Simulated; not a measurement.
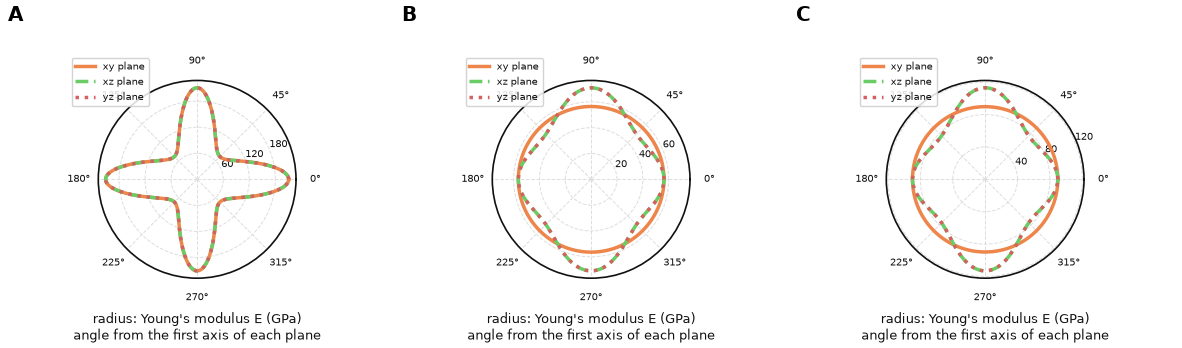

Each panel shows the Young's modulus as a function of direction in the xy, xz and yz planes for one of these solids: CdS, P6_3mc (No. 186), 25.1 Å³/atom; Cu₃N, Pm-3m (No. 221), 13.8 Å³/atom; InP, P6_3mc (No. 186), 25.7 Å³/atom.

Calculation: plane-wave DFT, no spin polarisation; elastic constants in Voigt order on the axes of the given cell. Level: LDA.

Match the panels to the solids.

Answer. A is Cu₃N (E along x, y, z: 211, 211, 211 GPa); B is CdS (E along x, y, z: 56.4, 56.4, 70.9 GPa); C is InP (E along x, y, z: 89.7, 89.7, 113 GPa).

For CdS, limits of the calculation: cell stressed by over 3 GPa.

For Cu₃N, limits of the calculation: cell stressed by over 3 GPa.

Timing: 3 timed runs behind this (LDA elastic-constant) took 18 s to 2.4 min of wall time each, on 2 threads of AMD EPYC (Zen 3) or Intel Xeon at 2.5 GHz (Skylake/Cascade Lake). Shared hosts; development build.
